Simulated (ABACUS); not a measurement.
**GaP: band-structure run**

GaP (F-43m, 2 atoms in the cell), computed with Kohn-Sham DFT of a periodic cell, OLYP, PseudoDojo NC SR 0.4.1 PBE standard, no spin polarisation (ABACUS 3.10.1).

The structure derives from an entry of the Crystallography Open Database. It belongs to a series of runs on one base structure; here: bands on the converged density.

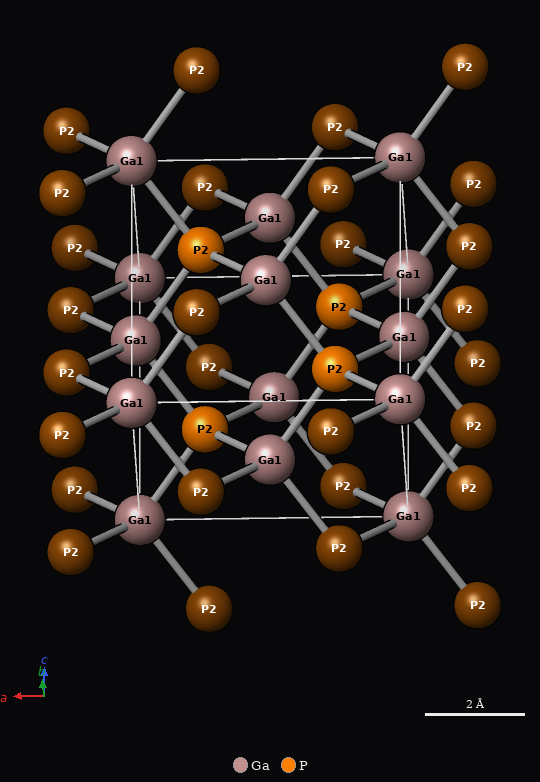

*The structure as given in the input (ball-and-stick view of the cell 4 times as large as that of the calculation, set on its symmetry axes, seen at an oblique angle; neighbours outside the cell are drawn fainter; atoms are numbered from 1 in the order of the input).*

Input
```
INPUT_PARAMETERS
suffix              GaP
calculation         nscf
basis_type          pw
pseudo_dir          ./
symmetry            -1
dft_functional      GGA_X_OPTX+GGA_C_LYP
ecutwfc             81.0
pseudo_rcut         10
nspin               1
nbands              19
ks_solver           dav
smearing_method     fd
smearing_sigma      0.00367493
scf_thr             1e-08
scf_nmax            100
mixing_type         broyden
mixing_beta         0.7
init_chg            file
pw_diag_thr         1e-07
out_band            1
kpar                4
```

File STRU
```
ATOMIC_SPECIES
Ga 69.7230 Ga.upf
P 30.9738 P.upf

LATTICE_CONSTANT
1.8897261246

LATTICE_VECTORS
-2.7252500000 0.0000000000 2.7252500000
0.0000000000 2.7252500000 2.7252500000
-2.7252500000 2.7252500000 0.0000000000

ATOMIC_POSITIONS
Direct

Ga
0.0
1
0.0000000000 0.0000000000 0.0000000000 1 1 1

P
0.0
1
0.2500000000 0.2500000000 0.2500000000 1 1 1
```

File KPT
```
K_POINTS
12
Line
0.00000000 0.00000000 0.00000000 10 // G
0.50000000 0.00000000 0.50000000 10 // X
0.50000000 0.25000000 0.75000000 10 // W
0.37500000 0.37500000 0.75000000 10 // K
0.00000000 0.00000000 0.00000000 10 // G
0.50000000 0.50000000 0.50000000 10 // L
0.62500000 0.25000000 0.62500000 10 // U
0.50000000 0.25000000 0.75000000 10 // W
0.50000000 0.50000000 0.50000000 10 // L
0.37500000 0.37500000 0.75000000 1 // K
0.62500000 0.25000000 0.62500000 10 // U
0.50000000 0.00000000 0.50000000 1 // X
```

Command:
```bash
OMP_NUM_THREADS=1 mpirun -np 4 abacus > log
```

Log
```
ABACUS v3.10.1

               Atomic-orbital Based Ab-initio Computation at UStc

 ------------------------------------------------------------------------------------

 READING GENERAL INFORMATION
                           global_out_dir = OUT.GaP/
                           global_in_card = INPUT
                               pseudo_dir = ./
                              orbital_dir =
                                    DSIZE = 4
                                    GSIZE = 1

 READING UNITCELL INFORMATION
                                    ntype = 2
                  lattice constant (Bohr) = 1.88973
              lattice constant (Angstrom) = 1

 READING ATOM TYPE 1
                               atom label = Ga
                      L=0, number of zeta = 1
                      L=1, number of zeta = 1
                      L=2, number of zeta = 1
             number of atom for this type = 1

 READING ATOM TYPE 2
                               atom label = P
                      L=0, number of zeta = 1
                      L=1, number of zeta = 1
                      L=2, number of zeta = 1
             number of atom for this type = 1

                        TOTAL ATOM NUMBER = 2
DIRECT COORDINATES
    atom                   x                   y                   z     mag                  vx                  vy                  vz
taud_Ga1            0.0000000000        0.0000000000        0.0000000000  0.0000        0.0000000000        0.0000000000        0.0000000000
taud_P1            0.2500000000        0.2500000000        0.2500000000  0.0000        0.0000000000        0.0000000000        0.0000000000

                          Volume (Bohr^3) = 273.178
                             Volume (A^3) = 40.4807

 Lattice vectors: (Cartesian coordinate: in unit of a_0)
             -2.72525                  +0            +2.72525
                   +0            +2.72525            +2.72525
             -2.72525            +2.72525                  +0
 Reciprocal vectors: (Cartesian coordinate: in unit of 2 pi/a_0)
            -0.183469           -0.183469           +0.183469
            +0.183469           +0.183469           +0.183469
            -0.183469           +0.183469           -0.183469
 The esolver type has been set to : ksdft_pw

                PAO radial cut off (Bohr) = 10

 Read in pseudopotential file is Ga.upf
                     pseudopotential type = NC
          exchange-correlation functional = PBE
                 nonlocal core correction = 1
                        valence electrons = 13
                                     lmax = 2
                           number of zeta = 3
                     number of projectors = 6
                           L of projector = 0
                           L of projector = 0
                           L of projector = 1
                           L of projector = 1
                           L of projector = 2
                           L of projector = 2
 XC functional updated to : GGA_X_OPTX+GGA_C_LYP
          exchange-correlation functional = GGA_X_OPTX+GGA_C_LYP
                PAO radial cut off (Bohr) = 10

 Read in pseudopotential file is P.upf
                     pseudopotential type = NC
          exchange-correlation functional = PBE
                 nonlocal core correction = 1
                        valence electrons = 5
                                     lmax = 2
                           number of zeta = 2
                     number of projectors = 6
                           L of projector = 0
                           L of projector = 0
                           L of projector = 1
                           L of projector = 1
                           L of projector = 2
                           L of projector = 2
 XC functional updated to : GGA_X_OPTX+GGA_C_LYP
          exchange-correlation functional = GGA_X_OPTX+GGA_C_LYP
     initial pseudo atomic orbital number = 13

 SETUP THE ELECTRONS NUMBER
            electron number of element Ga = 13
      total electron number of element Ga = 13
             electron number of element P = 5
       total electron number of element P = 5
            AUTOSET number of electrons:  = 18
                           occupied bands = 9
                                   NBANDS = 19
                                   NLOCAL = 18

%%%%%%%%%%%%%%%%%%%%%%%%%%%%%%%%%%%%%%%%%%%%%%%%%%%%%%%%%%%%%%%%%%%%%%%%%%%%%%%%%%%%%%%%%%%%%%%%%%%%%%%%%%
 Warning: the number of valence electrons in pseudopotential > 3 for Ga: [Ar] 3d10 4s2 4p1
 Pseudopotentials with additional electrons can yield (more) accurate outcomes, but may be less efficient.
 If you're confident that your chosen pseudopotential is appropriate, you can safely ignore this warning.
%%%%%%%%%%%%%%%%%%%%%%%%%%%%%%%%%%%%%%%%%%%%%%%%%%%%%%%%%%%%%%%%%%%%%%%%%%%%%%%%%%%%%%%%%%%%%%%%%%%%%%%%%%

 SETUP THE PLANE WAVE BASIS
 energy cutoff for charge/potential (unit:Ry) = 324
            fft grid for charge/potential = [ 45, 45, 45 ]
                        fft grid division = [ 1, 1, 1 ]
        big fft grid for charge/potential = [ 45, 45, 45 ]
                                     nbxx = 91125
                                     nrxx = 91125

 SETUP PLANE WAVES FOR CHARGE/POTENTIAL
                    number of plane waves = 26813
                         number of sticks = 1177

 PARALLEL PW FOR CHARGE/POTENTIAL
     PROC   COLUMNS(POT)             PW
        1           1177          26813
 --------------- sum -------------------
        1           1177          26813
                            number of |g| = 293
                                  max |g| = 29.2178
                                  min |g| = 0

----------- Double Check Mixing Parameters Begin ------------
mixing_type: broyden
mixing_beta: 0.7
mixing_gg0: 1
mixing_gg0_min: 0.1
mixing_ndim: 8
----------- Double Check Mixing Parameters End ------------

 SETUP K-POINTS
                                    nspin = 1
                                   nkstot = 102
K-POINTS DIRECT COORDINATES
 KPOINTS    DIRECT_X    DIRECT_Y    DIRECT_Z  WEIGHT
       1  0.00000000  0.00000000  0.00000000  1.0000
       2  0.05000000  0.00000000  0.05000000  1.0000
       3  0.10000000  0.00000000  0.10000000  1.0000
       4  0.15000000  0.00000000  0.15000000  1.0000
       5  0.20000000  0.00000000  0.20000000  1.0000
       6  0.25000000  0.00000000  0.25000000  1.0000
       7  0.30000000  0.00000000  0.30000000  1.0000
       8  0.35000000  0.00000000  0.35000000  1.0000
       9  0.40000000  0.00000000  0.40000000  1.0000
      10  0.45000000  0.00000000  0.45000000  1.0000
      11  0.50000000  0.00000000  0.50000000  1.0000
      12  0.50000000  0.02500000  0.52500000  1.0000
      13  0.50000000  0.05000000  0.55000000  1.0000
      14  0.50000000  0.07500000  0.57500000  1.0000
      15  0.50000000  0.10000000  0.60000000  1.0000
      16  0.50000000  0.12500000  0.62500000  1.0000
      17  0.50000000  0.15000000  0.65000000  1.0000
      18  0.50000000  0.17500000  0.67500000  1.0000
      19  0.50000000  0.20000000  0.70000000  1.0000
      20  0.50000000  0.22500000  0.72500000  1.0000
      21  0.50000000  0.25000000  0.75000000  1.0000
      22  0.48750000  0.26250000  0.75000000  1.0000
      23  0.47500000  0.27500000  0.75000000  1.0000
      24  0.46250000  0.28750000  0.75000000  1.0000
      25  0.45000000  0.30000000  0.75000000  1.0000
      26  0.43750000  0.31250000  0.75000000  1.0000
      27  0.42500000  0.32500000  0.75000000  1.0000
      28  0.41250000  0.33750000  0.75000000  1.0000
      29  0.40000000  0.35000000  0.75000000  1.0000
      30  0.38750000  0.36250000  0.75000000  1.0000
[... 72 further k points ...]

           k-point number in this process = 26
       minimum distributed K point number = 25

[... K-POINTS CARTESIAN COORDINATES: 26 rows ...]

[... K-POINTS DIRECT COORDINATES: 26 rows ...]

 SETUP PLANE WAVES FOR WAVE FUNCTIONS
     energy cutoff for wavefunc (unit:Ry) = 81
              fft grid for wave functions = [ 45, 45, 45 ]
                    number of plane waves = 4279
                         number of sticks = 349

 PARALLEL PW FOR WAVE FUNCTIONS
     PROC   COLUMNS(POT)             PW
        1            349           4279
 --------------- sum -------------------
        1            349           4279

 SETUP NONLOCAL PSEUDOPOTENTIALS IN PLANE WAVE BASIS
 Ga non-local projectors:
 projector 1 L=0
 projector 2 L=0
 projector 3 L=1
 projector 4 L=1
 projector 5 L=2
 projector 6 L=2
 P non-local projectors:
 projector 1 L=0
 projector 2 L=0
 projector 3 L=1
 projector 4 L=1
 projector 5 L=2
 projector 6 L=2
      TOTAL NUMBER OF NONLOCAL PROJECTORS = 36

 Init Non-Local PseudoPotential table :
 Init Non-Local-Pseudopotential done.

                                     npwx = 3395

 Make real space PAO into reciprocal space.
       max mesh points in Pseudopotential = 1001
     dq(describe PAO in reciprocal space) = 0.01
                                    max q = 1084

 number of pseudo atomic orbitals for Ga is 3
WARNING: norm of atomic wavefunction # 2 of atomic type Ga is 0.999997, renormalized
WARNING: norm of atomic wavefunction # 3 of atomic type Ga is 0.998668, renormalized

 number of pseudo atomic orbitals for P is 2
WARNING: norm of atomic wavefunction # 2 of atomic type P is 0.999977, renormalized

 -------------------------------------------
 NONSELF-CONSISTENT
 -------------------------------------------
                                 init_chg = file
 try to read charge from file
 Read in the charge density: OUT.GaP//GaP-CHARGE-DENSITY.restart

 PW ALGORITHM --------------- ION=   1  ELEC=   1--------------------------------
 k(1/102) Iter steps (avg)=12 threshold=1e-07
 k(2/102) Iter steps (avg)=11 threshold=1e-07
 k(3/102) Iter steps (avg)=11 threshold=1e-07
 k(4/102) Iter steps (avg)=11 threshold=1e-07
 k(5/102) Iter steps (avg)=12 threshold=1e-07
 k(6/102) Iter steps (avg)=14 threshold=1e-07
 k(7/102) Iter steps (avg)=15 threshold=1e-07
 k(8/102) Iter steps (avg)=19 threshold=1e-07
 k(9/102) Iter steps (avg)=15 threshold=1e-07
 k(10/102) Iter steps (avg)=21 threshold=1e-07
 k(11/102) Iter steps (avg)=18 threshold=1e-07
 k(12/102) Iter steps (avg)=20 threshold=1e-07
 k(13/102) Iter steps (avg)=19 threshold=1e-07
 k(14/102) Iter steps (avg)=18 threshold=1e-07
 k(15/102) Iter steps (avg)=19 threshold=1e-07
 k(16/102) Iter steps (avg)=17 threshold=1e-07
 k(17/102) Iter steps (avg)=17 threshold=1e-07
 k(18/102) Iter steps (avg)=16 threshold=1e-07
 k(19/102) Iter steps (avg)=19 threshold=1e-07
 k(20/102) Iter steps (avg)=20 threshold=1e-07
 k(21/102) Iter steps (avg)=22 threshold=1e-07
 k(22/102) Iter steps (avg)=19 threshold=1e-07
 k(23/102) Iter steps (avg)=18 threshold=1e-07
 k(24/102) Iter steps (avg)=18 threshold=1e-07
 k(25/102) Iter steps (avg)=18 threshold=1e-07
 k(26/102) Iter steps (avg)=17 threshold=1e-07
[... levels at 26 k points of this process ...]

 Density error is 0.00000000000
                          Error Threshold = 1.00000000000e-07
----------------------------------------------------------
     Energy           Rydberg                 eV
----------------------------------------------------------
 E_KohnSham     -167.5768528567      -2280.0000517593
 E_KS(sigma->0) -167.5768528567      -2280.0000517587
 E_Harris       -167.5768528567      -2280.0000517593
 E_band         -3.6378940232        -49.4960874363
 E_one_elec     -76.8886308021       -1046.1234903272
 E_Hartree      52.6723881831        716.6446065585
 E_xc           -46.8829863496       -637.8757536105
 E_Ewald        -96.4776238881       -1312.6454143789
 E_entropy(-TS) -0.0000000001        -0.0000000011
 E_descf        0.0000000000         0.0000000000
 E_exx          0.0000000000         0.0000000000
 E_Fermi        0.6427355257         8.7448654565
----------------------------------------------------------

 charge density convergence is achieved
 final etot is -2280.0000518 eV
 EFERMI = 8.7448654565 eV

 STATE ENERGY(eV) AND OCCUPATIONS    NSPIN == 1
 1/26 kpoint (Cartesian) = 0.0000 0.0000 0.0000 (3383 pws)
       1       -7.16288      0.0196078
       2       -7.16288      0.0196078
       3       -7.16288      0.0196078
       4       -7.07460      0.0196078
       5       -7.07460      0.0196078
       6       -4.61146      0.0196078
       7        7.76779      0.0196078
       8        7.76779      0.0196078
       9        7.76779      0.0196078
      10        9.89096    2.17571e-12
      11        11.8086    4.79791e-29
      12        11.8086    4.79791e-29
      13        11.8086    4.79791e-29
      14        17.3652    2.61506e-77
      15        17.4977    1.84574e-78
      16        17.4977    1.84574e-78
      17        20.6151        0.00000
      18        20.6151        0.00000
      19        20.6151        0.00000

 2/26 kpoint (Cartesian) = -0.018347 0.0000 0.0000 (3395 pws)
       1       -7.16607      0.0196078
       2       -7.16150      0.0196078
       3       -7.16150      0.0196078
       4       -7.07514      0.0196078
       5       -7.07411      0.0196078
       6       -4.56913      0.0196078
       7        7.42267      0.0196078
       8        7.64751      0.0196078
       9        7.64751      0.0196078
      10        10.2120    3.53947e-15
      11        11.7132    3.23399e-28
      12        11.9776    1.63538e-30
      13        11.9776    1.63538e-30
      14        17.1427    2.23776e-75
      15        17.5368    8.43897e-79
      16        17.5731    4.08949e-79
      17        20.7021        0.00000
      18        20.7021        0.00000
      19        20.8576        0.00000

 3/26 kpoint (Cartesian) = -0.036694 0.0000 0.0000 (3395 pws)
       1       -7.17498      0.0196078
       2       -7.15745      0.0196078
       3       -7.15745      0.0196078
       4       -7.07684      0.0196078
       5       -7.07270      0.0196078
       6       -4.44311      0.0196078
       7        6.70450      0.0196078
       8        7.34007      0.0196078
       9        7.34007      0.0196078
      10        10.7765    4.42433e-20
      11        11.5303    1.25421e-26
      12        12.4306    1.90028e-34
      13        12.4306    1.90028e-34
      14        16.4068    5.51922e-69
      15        17.6537    8.15504e-80
      16        18.1466    4.26969e-84
      17        20.9624        0.00000
      18        20.9624        0.00000
      19        21.3391        0.00000

 4/26 kpoint (Cartesian) = -0.055041 0.0000 0.0000 (3371 pws)
       1       -7.18804      0.0196078
       2       -7.15109      0.0196078
       3       -7.15109      0.0196078
       4       -7.07973      0.0196078
       5       -7.07049      0.0196078
       6       -4.23629      0.0196078
       7        5.88447      0.0196078
       8        6.94284      0.0196078
       9        6.94284      0.0196078
      10        10.8506    1.00538e-20
      11        11.7164    3.03361e-28
      12        13.0692    5.39106e-40
      13        13.0692    5.39106e-40
      14        15.7347    3.79521e-63
      15        17.8464    1.72734e-81
      16        18.9862        0.00000
      17        21.3930        0.00000
      18        21.3930        0.00000
      19        21.8645        0.00000

 5/26 kpoint (Cartesian) = -0.073388 0.0000 0.0000 (3351 pws)
       1       -7.20332      0.0196078
       2       -7.14298      0.0196078
       3       -7.14298      0.0196078
       4       -7.08371      0.0196078
       5       -7.06771      0.0196078
       6       -3.95336      0.0196078
       7        5.04045      0.0196078
       8        6.52848      0.0196078
       9        6.52848      0.0196078
      10        10.5434    4.68549e-18
      11        11.9499    2.84389e-30
      12        13.8197    1.63417e-46
      13        13.8197    1.63417e-46
      14        15.4829    5.84775e-61
      15        18.1114    8.62568e-84
      16        19.9983        0.00000
      17        21.9838        0.00000
      18        21.9838        0.00000
      19        22.4443        0.00000

 6/26 kpoint (Cartesian) = -0.091735 0.0000 0.0000 (3359 pws)
       1       -7.21904      0.0196078
       2       -7.13388      0.0196078
       3       -7.13388      0.0196078
       4       -7.08844      0.0196078
       5       -7.06464      0.0196078
       6       -3.60128      0.0196078
       7        4.19987      0.0196078
       8        6.13945      0.0196078
       9        6.13945      0.0196078
      10        10.2255    2.70275e-15
      11        11.7583    1.31257e-28
      12        14.6388    1.25458e-53
      13        14.6388    1.25458e-53
      14        15.8286    5.80234e-64
      15        18.4419    1.16067e-86
      16        21.0984        0.00000
      17        22.6978        0.00000
      18        22.6978        0.00000
      19        23.1243        0.00000

[... levels at 20 further k points ...]

 --------------------------------------------
 !FINAL_ETOT_IS -2280.000051759261 eV
 --------------------------------------------

 Output bands in file: OUT.GaP/BANDS_1.dat
```

Standard output
```
ABACUS v3.10.1

               Atomic-orbital Based Ab-initio Computation at UStc

 dft_functional readin is: GGA_X_OPTX+GGA_C_LYP
 dft_functional in pseudopot file is: PBE
 Please make sure this is what you need
 dft_functional readin is: GGA_X_OPTX+GGA_C_LYP
 dft_functional in pseudopot file is: PBE
 Please make sure this is what you need

%%%%%%%%%%%%%%%%%%%%%%%%%%%%%%%%%%%%%%%%%%%%%%%%%%%%%%%%%%%%%%%%%%%%%%%%%%%%%%%%%%%%%%%%%%%%%%%%%%%%%%%%%
 Warning: the number of valence electrons in pseudopotential > 3 for Ga: [Ar] 3d10 4s2 4p1
 Pseudopotentials with additional electrons can yield (more) accurate outcomes, but may be less efficient.
 If you're confident that your chosen pseudopotential is appropriate, you can safely ignore this warning.
%%%%%%%%%%%%%%%%%%%%%%%%%%%%%%%%%%%%%%%%%%%%%%%%%%%%%%%%%%%%%%%%%%%%%%%%%%%%%%%%%%%%%%%%%%%%%%%%%%%%%%%%%

 UNIFORM GRID DIM        : 45 * 45 * 45
 UNIFORM GRID DIM(BIG)   : 45 * 45 * 45

 OPTX untested please test,
 OPTX untested please test,
 OPTX untested please test,func,idGGA_X_OPTX 110
func,idGGA_C_LYP 131

 ---------------------------------------------------------
 ---------------------------------------------------------
 SPIN    KPOINTS         PROCESSORS  THREADS
 1       102             4           4
 ---------------------------------------------------------
 Use plane wave basis
 ---------------------------------------------------------
 ELEMENT NATOM       XC
 Ga      1
 P       1
 ---------------------------------------------------------
 Initial plane wave basis and FFT box
 ---------------------------------------------------------
 -------------------------------------------
 NONSELF-CONSISTENT :
 -------------------------------------------
 START CHARGE      : file
 ITER       ETOT/eV          EDIFF/eV         DRHO     TIME/s
 DA1     -2.28000005e+03   0.00000000e+00   0.0000e+00   9.31
```

Summary

- outcome: converged
- space group (tolerance 0.01 Å): F-43m (216)
- electrons treated: 18
- Fermi energy of the self-consistent step: 8.731 eV
- gap on the band path: 1.92 eV
- hardware: 4 threads of Intel Xeon (Sapphire Rapids), 16 GiB of memory available, shared host
- wall time: 9.8 s (CPU time 39 s)
- peak memory: 0.4 GiB
